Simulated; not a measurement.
A series of calculations on BeCo

**1. Vibrations**

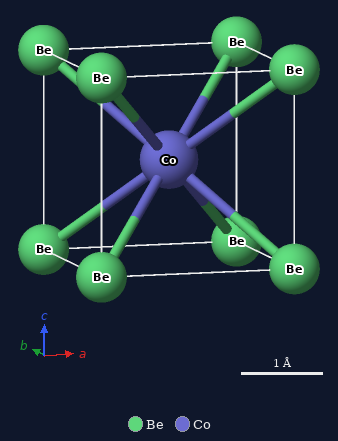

Phonons of solid BeCo relaxed at 15 GPa, space group Pm-3m (No. 221), at the zone centre. Style: ball-and-stick. Shown: the cell of the calculation, slightly off an axis.

Theory: DFT LDA, scalar-relativistic, plane waves, PAW.

Input file:
```yaml
crystal:
  lattice:
    - [2.4892261779, 0.0, 0.0]
    - [0.0, 2.4892261779, 0.0]
    - [0.0, 0.0, 2.4892261779]
  atoms:
    - { symbol: Be, position: [0.0, 0.0, 0.0] }
    - { symbol: Co, position: [0.5, 0.5, 0.5] }
basis:
  ecutwfc: 420
kpoints:
  mp_grid: { grid: [16, 16, 16] }
hamiltonian:
  xc: lda
scf:
  occupations: { method: gaussian, width: 0.2 }
output:
  eigenvalues: true
phonons:
  method: dfpt
  eigenvectors: true
```

Command:
```bash
dft run input.yaml --threads 1 --pin off --max-ram 3072MiB --backend cpu --events-out ev --progress --plain --runs-dir out
```

The frequencies depend somewhat on the k-mesh and the smearing.

Q: List the optical modes.

A: The calculation's cell holds 2 atoms, so there are 3 optical modes, in 1 level. The optical modes span T₁u. No level is unstable.

```json
{"level": "1", "symmetry": "T₁u", "frequency (cm⁻¹)": "600", "activity": "infrared-active"}
```

The crystal is a metal, so free carriers screen the infrared response.

The displacement patterns (one member of each degenerate set):

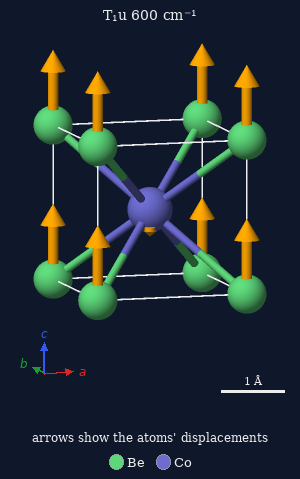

Limits of the set-up: an element that often carries a moment was run without spin polarisation.

**2. One mode**

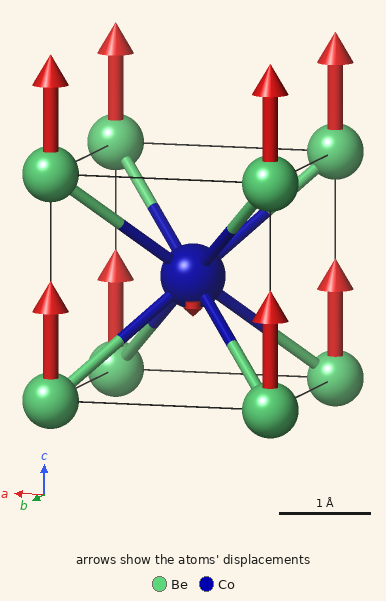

One vibrational mode of a crystal of BeCo at the zone centre. The red arrows give the relative displacements of the atoms. A ball-and-stick model of the cell of the calculation, seen from a free direction.

Theory: DFT LDA, scalar-relativistic, plane waves, PAW.

The input:
```yaml
crystal:
  lattice:
    - [2.537729612, 0.0, 0.0]
    - [0.0, 2.537729612, 0.0]
    - [0.0, 0.0, 2.537729612]
  atoms:
    - { symbol: Be, position: [0.0, 0.0, 0.0] }
    - { symbol: Co, position: [0.5, 0.5, 0.5], spin: 0.24 }
basis:
  ecutwfc: 420
kpoints:
  mp_grid: { grid: [16, 16, 16] }
hamiltonian:
  xc: lda
scf:
  occupations: { method: gaussian, width: 0.2 }
output:
  eigenvalues: true
  populations: true
magnetization:
  spin_polarized: true
phonons:
  method: dfpt
  eigenvectors: true
```

Launched with:
```bash
dft run input.yaml --threads 1 --pin off --max-ram 3072MiB --backend cpu --events-out ev --progress --plain --runs-dir out
```

The frequencies depend somewhat on the k-mesh and the smearing.

Give the symmetry, activity and frequency of this mode.

Answer. This is the T₁u mode (triply degenerate; one member of the set is drawn) at 552 cm⁻¹, the only optical level, infrared-active by symmetry. The Be sublattice moves against the Co sublattice, along c; the kinetic energy is shared as Be 87 %, Co 13 %. The crystal is a metal, so free carriers screen the infrared response.

**3. One mode**

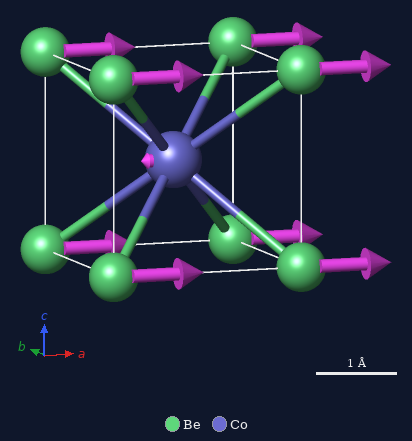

One vibrational mode of solid BeCo at 0.98 times its rest volume at the zone centre. The pink arrows give the relative displacements of the atoms. The picture is a ball-and-stick view of the cell of the calculation, seen slightly off an axis.

Theory: DFT LDA, scalar-relativistic, plane waves, PAW. Set-up: plane-wave cutoff 420 eV; k-point mesh 16 × 16 × 16; occupations gaussian; smearing width 0.2 eV; collinear spin.

The frequencies depend somewhat on the k-mesh and the smearing.

**Give the symmetry, activity and frequency of this mode.**

This is the T₁u mode (triply degenerate; one member of the set is drawn) at 17.0 THz, the only optical level, infrared-active by symmetry. The Be sublattice moves against the Co sublattice, along a; the kinetic energy is shared as Be 87 %, Co 13 %. The crystal is a metal, so free carriers screen the infrared response.

**4. Softest mode**

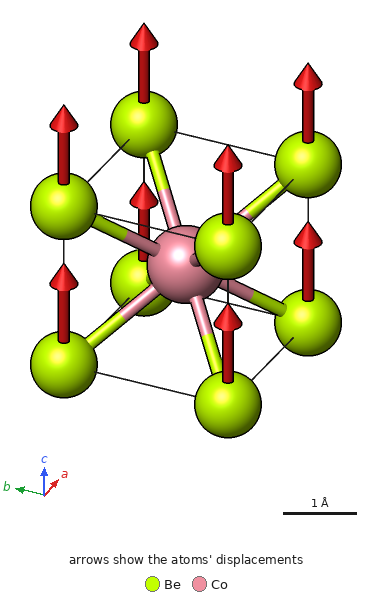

The lowest optical mode of a crystal of BeCo relaxed at 5 GPa, space group Pm-3m (No. 221), at the zone centre. The red arrows give the relative displacements of the atoms. A ball-and-stick model of the cell of the calculation, seen from a free direction.

All numbers below come from DFT LDA, scalar-relativistic, plane waves, PAW.

Input file:
```yaml
crystal:
  lattice:
    - [2.5201066205, 0.0, 0.0]
    - [0.0, 2.5201066205, 0.0]
    - [0.0, 0.0, 2.5201066205]
  atoms:
    - { symbol: Be, position: [0.0, 0.0, 0.0] }
    - { symbol: Co, position: [0.5, 0.5, 0.5], spin: 0.17 }
basis:
  ecutwfc: 420
kpoints:
  mp_grid: { grid: [16, 16, 16] }
hamiltonian:
  xc: lda
scf:
  occupations: { method: gaussian, width: 0.2 }
output:
  eigenvalues: true
  populations: true
magnetization:
  spin_polarized: true
phonons:
  method: dfpt
  eigenvectors: true
```

Command:
```bash
dft run input.yaml --threads 1 --pin off --max-ram 3072MiB --backend cpu --events-out ev --progress --plain --runs-dir out
```

The frequencies depend somewhat on the k-mesh and the smearing.

> Is the structure stable against all modes at this point?

Yes: this softest mode has a real frequency, and so have all others here. That speaks for this wave vector alone: the rest of the zone wasn't checked in this run. This is the T₁u mode (triply degenerate; one member of the set is drawn) at 70.5 meV, the only optical level, infrared-active by symmetry. The Be sublattice moves against the Co sublattice, along c; the kinetic energy is shared as Be 87 %, Co 13 %. The crystal is a metal, so free carriers screen the infrared response.

**5. Softest mode**

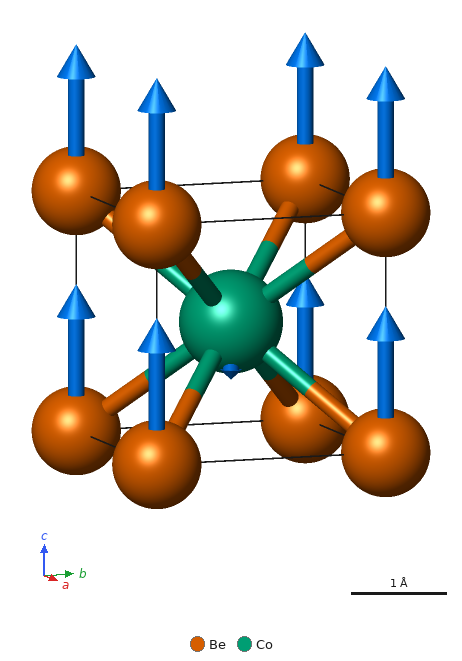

The lowest optical mode of solid BeCo at 1.02 times its rest volume, space group Pm-3m (No. 221), at the zone centre. Displacements are drawn as blue arrows; their common scale and sign are arbitrary. The picture is a ball-and-stick view of the cell of the calculation, seen slightly off an axis.

Computed with an electronic-structure code, DFT LDA, scalar-relativistic, plane waves, PAW. Set-up: plane-wave cutoff 420 eV; k-point mesh 16 × 16 × 16; occupations gaussian; smearing width 0.2 eV; collinear spin.

The frequencies depend somewhat on the k-mesh and the smearing.

Is the structure stable against all modes at this point?

Answer. Yes: this softest mode has a real frequency, and so have all others here. That speaks for this wave vector alone: the rest of the zone wasn't checked in this run. This is the T₁u mode (triply degenerate; one member of the set is drawn) at 536 cm⁻¹, the only optical level, infrared-active by symmetry. The Be sublattice moves against the Co sublattice, along c; the kinetic energy is shared as Be 87 %, Co 13 %. The crystal is a metal, so free carriers screen the infrared response.

Timing: 5 timed runs behind this (LDA phonon) took 26 to 64 s of wall time each (median 59 s), on one thread of Arm Neoverse V1. The hosts were shared with other jobs. The program was a development build.
